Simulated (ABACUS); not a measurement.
## AgCl: band-structure run

System: AgCl (Fm-3m, 2 atoms in the cell).
Method: Kohn-Sham DFT of a periodic cell, PBE, SG15 ONCV 1.2 PBE, no spin polarisation (ABACUS 3.10.1).

The structure derives from an entry of the Crystallography Open Database. It belongs to a series of runs on one base structure; here: bands on the converged density.

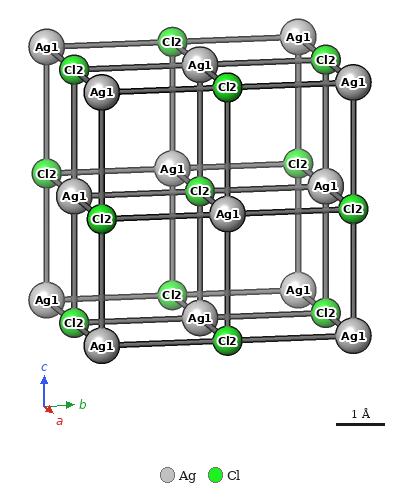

The structure as given in the input (ball-and-stick view of the cell 4 times as large as that of the calculation, set on its symmetry axes, seen slightly off an axis; atoms are numbered from 1 in the order of the input).

## Results in brief

- outcome: converged
- space group (tolerance 0.01 Å): Fm-3m (225)
- electrons treated: 26
- Fermi energy of the self-consistent step: 9.542 eV
- gap on the band path: 0.94 eV
- hardware: 4 threads of Intel Xeon (Emerald Rapids), 16 GiB of memory available, shared host
- wall time: 0.64 s (CPU time 2.4 s)
- peak memory: 0.4 GiB

Points of doubt noted for this run: home made orbitals.

## Input file
```
INPUT_PARAMETERS
suffix              AgCl
calculation         nscf
basis_type          lcao
pseudo_dir          ./
orbital_dir         ./
symmetry            -1
dft_functional      pbe
ecutwfc             100.0
pseudo_rcut         10
nspin               1
nbands              23
ks_solver           genelpa
smearing_method     fd
smearing_sigma      0.00367493
scf_thr             1e-07
scf_nmax            100
mixing_type         broyden
mixing_beta         0.7
init_chg            file
out_band            1
```

## File STRU
```
ATOMIC_SPECIES
Ag 107.8682 Ag_ONCV_PBE-1.2.upf
Cl 35.4500 Cl_ONCV_PBE-1.2.upf

NUMERICAL_ORBITAL
Ag_confined-atom_7au_3s2p2d1f.orb
Cl_confined-atom_7au_2s2p1d.orb

LATTICE_CONSTANT
1.8897261246

LATTICE_VECTORS
-2.7350000000 0.0000000000 2.7350000000
0.0000000000 2.7350000000 2.7350000000
-2.7350000000 2.7350000000 0.0000000000

ATOMIC_POSITIONS
Direct

Ag
0.0
1
0.0000000000 0.0000000000 0.0000000000 1 1 1

Cl
0.0
1
0.5000000000 0.5000000000 0.5000000000 1 1 1
```

## File KPT
```
K_POINTS
12
Line
0.00000000 0.00000000 0.00000000 10 // G
0.50000000 0.00000000 0.50000000 10 // X
0.50000000 0.25000000 0.75000000 10 // W
0.37500000 0.37500000 0.75000000 10 // K
0.00000000 0.00000000 0.00000000 10 // G
0.50000000 0.50000000 0.50000000 10 // L
0.62500000 0.25000000 0.62500000 10 // U
0.50000000 0.25000000 0.75000000 10 // W
0.50000000 0.50000000 0.50000000 10 // L
0.37500000 0.37500000 0.75000000 1 // K
0.62500000 0.25000000 0.62500000 10 // U
0.50000000 0.00000000 0.50000000 1 // X
```

Launch command:
```bash
OMP_NUM_THREADS=1 mpirun -np 4 abacus > log
```

## What the program printed
```
ABACUS v3.10.1

               Atomic-orbital Based Ab-initio Computation at UStc

 ------------------------------------------------------------------------------------

 READING GENERAL INFORMATION
                           global_out_dir = OUT.AgCl/
                           global_in_card = INPUT
                               pseudo_dir = ./
                              orbital_dir = ./
                                    DSIZE = 4
                                    GSIZE = 1

 READING UNITCELL INFORMATION
                                    ntype = 2
                  lattice constant (Bohr) = 1.88973
              lattice constant (Angstrom) = 1

 READING ATOM TYPE 1
                               atom label = Ag
                      L=0, number of zeta = 3
                      L=1, number of zeta = 2
                      L=2, number of zeta = 2
                      L=3, number of zeta = 1
             number of atom for this type = 1

 READING ATOM TYPE 2
                               atom label = Cl
                      L=0, number of zeta = 2
                      L=1, number of zeta = 2
                      L=2, number of zeta = 1
             number of atom for this type = 1

                        TOTAL ATOM NUMBER = 2
DIRECT COORDINATES
    atom                   x                   y                   z     mag                  vx                  vy                  vz
taud_Ag1            0.0000000000        0.0000000000        0.0000000000  0.0000        0.0000000000        0.0000000000        0.0000000000
taud_Cl1            0.5000000000        0.5000000000        0.5000000000  0.0000        0.0000000000        0.0000000000        0.0000000000

                          Volume (Bohr^3) = 276.12
                             Volume (A^3) = 40.9168

 Lattice vectors: (Cartesian coordinate: in unit of a_0)
               -2.735                  +0              +2.735
                   +0              +2.735              +2.735
               -2.735              +2.735                  +0
 Reciprocal vectors: (Cartesian coordinate: in unit of 2 pi/a_0)
            -0.182815           -0.182815           +0.182815
            +0.182815           +0.182815           +0.182815
            -0.182815           +0.182815           -0.182815
 The esolver type has been set to : ksdft_lcao

                PAO radial cut off (Bohr) = 10

 Read in pseudopotential file is Ag_ONCV_PBE-1.2.upf
                     pseudopotential type = NC
          exchange-correlation functional = PBE
                 nonlocal core correction = 0
                        valence electrons = 19
                                     lmax = 2
                           number of zeta = 0
                     number of projectors = 6
                           L of projector = 0
                           L of projector = 0
                           L of projector = 1
                           L of projector = 1
                           L of projector = 2
                           L of projector = 2
                PAO radial cut off (Bohr) = 10

 Read in pseudopotential file is Cl_ONCV_PBE-1.2.upf
                     pseudopotential type = NC
          exchange-correlation functional = PBE
                 nonlocal core correction = 0
                        valence electrons = 7
                                     lmax = 1
                           number of zeta = 0
                     number of projectors = 4
                           L of projector = 0
                           L of projector = 0
                           L of projector = 1
                           L of projector = 1
     initial pseudo atomic orbital number = 0

 SETUP THE ELECTRONS NUMBER
            electron number of element Ag = 19
      total electron number of element Ag = 19
            electron number of element Cl = 7
      total electron number of element Cl = 7
            AUTOSET number of electrons:  = 26
                           occupied bands = 13
                                   NLOCAL = 39
                                   NBANDS = 23
                                   NBANDS = 23
                                   NLOCAL = 39

%%%%%%%%%%%%%%%%%%%%%%%%%%%%%%%%%%%%%%%%%%%%%%%%%%%%%%%%%%%%%%%%%%%%%%%%%%%%%%%%%%%%%%%%%%%%%%%%%%%%%%%%%%
 Warning: the number of valence electrons in pseudopotential > 11 for Ag: [Kr] 4d10 5s1
 Pseudopotentials with additional electrons can yield (more) accurate outcomes, but may be less efficient.
 If you're confident that your chosen pseudopotential is appropriate, you can safely ignore this warning.
%%%%%%%%%%%%%%%%%%%%%%%%%%%%%%%%%%%%%%%%%%%%%%%%%%%%%%%%%%%%%%%%%%%%%%%%%%%%%%%%%%%%%%%%%%%%%%%%%%%%%%%%%%

 SETUP THE PLANE WAVE BASIS
 energy cutoff for charge/potential (unit:Ry) = 400
            fft grid for charge/potential = [ 48, 48, 48 ]
                        fft grid division = [ 4, 4, 4 ]
        big fft grid for charge/potential = [ 12, 12, 12 ]
                                     nbxx = 432
                                     nrxx = 27648

 SETUP PLANE WAVES FOR CHARGE/POTENTIAL
                    number of plane waves = 37309
                         number of sticks = 1483

 PARALLEL PW FOR CHARGE/POTENTIAL
     PROC   COLUMNS(POT)             PW
        1            371           9328
        2            371           9328
        3            370           9325
        4            371           9328
 --------------- sum -------------------
        4           1483          37309
                            number of |g| = 354
                                  max |g| = 36.0952
                                  min |g| = 0.100264

----------- Double Check Mixing Parameters Begin ------------
mixing_type: broyden
mixing_beta: 0.7
mixing_gg0: 1
mixing_gg0_min: 0.1
mixing_ndim: 8
----------- Double Check Mixing Parameters End ------------

 SETUP K-POINTS
                                    nspin = 1
                                   nkstot = 102
K-POINTS DIRECT COORDINATES
 KPOINTS    DIRECT_X    DIRECT_Y    DIRECT_Z  WEIGHT
       1  0.00000000  0.00000000  0.00000000  1.0000
       2  0.05000000  0.00000000  0.05000000  1.0000
       3  0.10000000  0.00000000  0.10000000  1.0000
       4  0.15000000  0.00000000  0.15000000  1.0000
       5  0.20000000  0.00000000  0.20000000  1.0000
       6  0.25000000  0.00000000  0.25000000  1.0000
       7  0.30000000  0.00000000  0.30000000  1.0000
       8  0.35000000  0.00000000  0.35000000  1.0000
       9  0.40000000  0.00000000  0.40000000  1.0000
      10  0.45000000  0.00000000  0.45000000  1.0000
      11  0.50000000  0.00000000  0.50000000  1.0000
      12  0.50000000  0.02500000  0.52500000  1.0000
      13  0.50000000  0.05000000  0.55000000  1.0000
      14  0.50000000  0.07500000  0.57500000  1.0000
      15  0.50000000  0.10000000  0.60000000  1.0000
      16  0.50000000  0.12500000  0.62500000  1.0000
      17  0.50000000  0.15000000  0.65000000  1.0000
      18  0.50000000  0.17500000  0.67500000  1.0000
      19  0.50000000  0.20000000  0.70000000  1.0000
      20  0.50000000  0.22500000  0.72500000  1.0000
      21  0.50000000  0.25000000  0.75000000  1.0000
      22  0.48750000  0.26250000  0.75000000  1.0000
      23  0.47500000  0.27500000  0.75000000  1.0000
      24  0.46250000  0.28750000  0.75000000  1.0000
      25  0.45000000  0.30000000  0.75000000  1.0000
      26  0.43750000  0.31250000  0.75000000  1.0000
      27  0.42500000  0.32500000  0.75000000  1.0000
      28  0.41250000  0.33750000  0.75000000  1.0000
      29  0.40000000  0.35000000  0.75000000  1.0000
      30  0.38750000  0.36250000  0.75000000  1.0000
[... 72 further k points ...]

           k-point number in this process = 102
       minimum distributed K point number = 102

[... K-POINTS CARTESIAN COORDINATES: 102 rows ...]

[... K-POINTS DIRECT COORDINATES: 102 rows ...]

 SETUP PLANE WAVES FOR WAVE FUNCTIONS
     energy cutoff for wavefunc (unit:Ry) = 100
              fft grid for wave functions = [ 48, 48, 48 ]
                    number of plane waves = 5769
                         number of sticks = 421

 PARALLEL PW FOR WAVE FUNCTIONS
     PROC   COLUMNS(POT)             PW
        1            105           1442
        2            106           1445
        3            105           1441
        4            105           1441
 --------------- sum -------------------
        4            421           5769

 SET NONLOCAL PSEUDOPOTENTIAL PROJECTORS
 SET NONLOCAL PSEUDOPOTENTIAL PROJECTORS
 max number of nonlocal projetors among all species is 6

 -------------------------------------------
 NONSELF-CONSISTENT
 -------------------------------------------

 SETUP SEARCHING RADIUS FOR PROGRAM TO SEARCH ADJACENT ATOMS
                  longest orb rcut (Bohr) = 7
   longest nonlocal projector rcut (Bohr) = 3.3
                     search radius (Bohr) = 20.6
              searching radius is (Bohr)) = 20.6
         searching radius unit is (Bohr)) = 1.89
                         PeriodicBoundary = 1
                        Radius(unit:lat0) = 10.9
                                   glayer = [ 5, 5, 5 ]
                             glayer_minus = [ 4, 4, 4 ]

Find the coordinate range of the input atom(unit:lat0).
                                  min_tau = [ -24.6, -21.9, -21.9 ]
                                  max_tau = [ 21.9, 24.6, 24.6 ]
                                BoxNumber = [ 9, 9, 9 ]

 SETUP EXTENDED REAL SPACE GRID FOR GRID INTEGRATION
                          real space grid = [ 48, 48, 48 ]
                 big cell numbers in grid = [ 12, 12, 12 ]
             meshcell numbers in big cell = [ 4, 4, 4 ]
                        extended fft grid = [ 15, 15, 15 ]
                dimension of extened grid = [ 43, 43, 43 ]
                            UnitCellTotal = 125
              Atom number in sub-FFT-grid = 2
    Local orbitals number in sub-FFT-grid = 39
                                ParaV.nnr = 25018
                                 init_chg = file
 try to read charge from file
 Read in the charge density: OUT.AgCl//AgCl-CHARGE-DENSITY.restart

 LCAO ALGORITHM --------------- ION=   1  ELEC=   1--------------------------------
[... levels at 102 k points of this process ...]

 Density error is 0.00000000000
----------------------------------------------------------
     Energy           Rydberg                 eV
----------------------------------------------------------
 E_KohnSham     -317.9036498076      -4325.3010523795
 E_KS(sigma->0) -317.9036495203      -4325.3010484712
 E_Harris       -317.9036498076      -4325.3010523795
 E_band         -24.9742656849       -339.7923166803
 E_one_elec     -168.0092642473      -2285.8833105509
 E_Hartree      93.0712687161        1266.2995746288
 E_xc           -33.0687805280       -449.9238410920
 E_Ewald        -209.8968731739      -2855.7934675487
 E_entropy(-TS) -0.0000005745        -0.0000078167
 E_descf        0.0000000000         0.0000000000
 E_exx          0.0000000000         0.0000000000
 E_Fermi        0.7004367790         9.5299312836
----------------------------------------------------------

 charge density convergence is achieved
 final etot is -4325.3010524 eV
 EFERMI = 9.5299312836 eV

 STATE ENERGY(eV) AND OCCUPATIONS    NSPIN == 1
 1/102 kpoint (Cartesian) = 0.0000 0.0000 0.0000 (1168 pws)
       1       -80.9374      0.0196078
       2       -44.4364      0.0196078
       3       -44.4364      0.0196078
       4       -44.4364      0.0196078
       5       -6.37990      0.0196078
       6        6.40641      0.0196078
       7        6.40641      0.0196078
       8        6.40641      0.0196078
       9        6.45728      0.0196078
      10        6.45728      0.0196078
      11        6.54061      0.0196078
      12        6.54061      0.0196078
      13        6.54061      0.0196078
      14        9.96218    3.45052e-06
      15        20.3229        0.00000
      16        20.3229        0.00000
      17        20.3229        0.00000
      18        22.8948        0.00000
      19        22.8948        0.00000
      20        22.8948        0.00000
      21        23.2891        0.00000
      22        23.2891        0.00000
      23        29.6036        0.00000

 2/102 kpoint (Cartesian) = -0.018282 0.0000 0.0000 (1172 pws)
       1       -80.9374      0.0196078
       2       -44.4365      0.0196078
       3       -44.4364      0.0196078
       4       -44.4364      0.0196078
       5       -6.36513      0.0196078
       6        5.95603      0.0196078
       7        6.26964      0.0196078
       8        6.26964      0.0196078
       9        6.39758      0.0196078
      10        6.46225      0.0196078
      11        6.67939      0.0196078
      12        6.67939      0.0196078
      13        6.95243      0.0196078
      14        10.1471    8.55202e-08
      15        20.1939        0.00000
      16        20.1939        0.00000
      17        20.2057        0.00000
      18        21.5286        0.00000
      19        23.1297        0.00000
      20        23.1297        0.00000
      21        23.3164        0.00000
      22        24.5335        0.00000
      23        29.8637        0.00000

 3/102 kpoint (Cartesian) = -0.036563 0.0000 0.0000 (1174 pws)
       1       -80.9373      0.0196078
       2       -44.4367      0.0196078
       3       -44.4365      0.0196078
       4       -44.4365      0.0196078
       5       -6.32274      0.0196078
       6        5.40835      0.0196078
       7        6.09881      0.0196078
       8        6.09881      0.0196078
       9        6.37196      0.0196078
      10        6.47669      0.0196078
      11        6.85359      0.0196078
      12        6.85359      0.0196078
      13        7.26632      0.0196078
      14        10.6557    3.26881e-12
      15        19.8960        0.00000
      16        19.9302        0.00000
      17        19.9302        0.00000
      18        20.0001        0.00000
      19        23.3976        0.00000
      20        23.7036        0.00000
      21        23.7036        0.00000
      22        25.6636        0.00000
      23        30.6814        0.00000

 4/102 kpoint (Cartesian) = -0.054845 0.0000 0.0000 (1168 pws)
       1       -80.9373      0.0196078
       2       -44.4371      0.0196078
       3       -44.4367      0.0196078
       4       -44.4367      0.0196078
       5       -6.25821      0.0196078
       6        4.92001      0.0196078
       7        5.95179      0.0196078
       8        5.95179      0.0196078
       9        6.33207      0.0196078
      10        6.49924      0.0196078
      11        6.99867      0.0196078
      12        6.99867      0.0196078
      13        7.46078      0.0196078
      14        11.3622    2.38591e-18
      15        18.5848    4.38989e-81
      16        19.4832    6.90653e-89
      17        19.7010        0.00000
      18        19.7010        0.00000
      19        23.5314        0.00000
      20        24.4198        0.00000
      21        24.4198        0.00000
      22        26.4539        0.00000
      23        31.8585        0.00000

 5/102 kpoint (Cartesian) = -0.073126 0.0000 0.0000 (1166 pws)
       1       -80.9373      0.0196078
       2       -44.4376      0.0196078
       3       -44.4369      0.0196078
       4       -44.4369      0.0196078
       5       -6.17981      0.0196078
       6        4.53396      0.0196078
       7        5.83831      0.0196078
       8        5.83831      0.0196078
       9        6.28185      0.0196078
      10        6.52775      0.0196078
      11        7.09722      0.0196078
      12        7.09722      0.0196078
      13        7.57158      0.0196078
      14        12.0880    1.18495e-24
      15        17.4069    7.48154e-71
      16        19.0486    4.11703e-85
      17        19.5935        0.00000
      18        19.5935        0.00000
      19        23.7146        0.00000
      20        25.1255        0.00000
      21        25.1255        0.00000
      22        27.0481        0.00000
      23        32.7886        0.00000

 6/102 kpoint (Cartesian) = -0.091408 0.0000 0.0000 (1157 pws)
       1       -80.9372      0.0196078
       2       -44.4381      0.0196078
       3       -44.4372      0.0196078
       4       -44.4372      0.0196078
       5       -6.09726      0.0196078
       6        4.27391      0.0196078
       7        5.76216      0.0196078
       8        5.76216      0.0196078
       9        6.22624      0.0196078
      10        6.55950      0.0196078
      11        7.14087      0.0196078
      12        7.14087      0.0196078
      13        7.61519      0.0196078
      14        12.5756    6.89075e-29
      15        16.6785    1.58876e-64
      16        18.6449    1.32153e-81
      17        19.6419        0.00000
      18        19.6419        0.00000
      19        23.9403        0.00000
      20        25.6621        0.00000
      21        25.6621        0.00000
      22        27.6177        0.00000
      23        31.4880        0.00000

[... levels at 96 further k points ...]

 --------------------------------------------
 !FINAL_ETOT_IS -4325.301052379526 eV
 --------------------------------------------

 Output bands in file: OUT.AgCl/BANDS_1.dat
```

## Standard output
```
ABACUS v3.10.1

               Atomic-orbital Based Ab-initio Computation at UStc

%%%%%%%%%%%%%%%%%%%%%%%%%%%%%%%%%%%%%%%%%%%%%%%%%%%%%%%%%%%%%%%%%%%%%%%%%%%%%%%%%%%%%%%%%%%%%%%%%%%%%%%%%
 Warning: the number of valence electrons in pseudopotential > 11 for Ag: [Kr] 4d10 5s1
 Pseudopotentials with additional electrons can yield (more) accurate outcomes, but may be less efficient.
 If you're confident that your chosen pseudopotential is appropriate, you can safely ignore this warning.
%%%%%%%%%%%%%%%%%%%%%%%%%%%%%%%%%%%%%%%%%%%%%%%%%%%%%%%%%%%%%%%%%%%%%%%%%%%%%%%%%%%%%%%%%%%%%%%%%%%%%%%%%

 UNIFORM GRID DIM        : 48 * 48 * 48
 UNIFORM GRID DIM(BIG)   : 12 * 12 * 12
 ---------------------------------------------------------
 ---------------------------------------------------------
 SPIN    KPOINTS         PROCESSORS  THREADS     NBASE
 1       102             4           4           39
 ---------------------------------------------------------
 Use Systematically Improvable Atomic bases
 ---------------------------------------------------------
 ELEMENT ORBITALS        NBASE       NATOM       XC
 Ag      3s2p2d1f-7au    26          1
 Cl      2s2p1d-7au      13          1
 ---------------------------------------------------------
 Initial plane wave basis and FFT box
 ---------------------------------------------------------
 -------------------------------------------
 NONSELF-CONSISTENT :
 -------------------------------------------
 START CHARGE      : file
 ITER       ETOT/eV          EDIFF/eV         DRHO     TIME/s
 GE1     -4.32530105e+03   0.00000000e+00   0.0000e+00   0.30
```
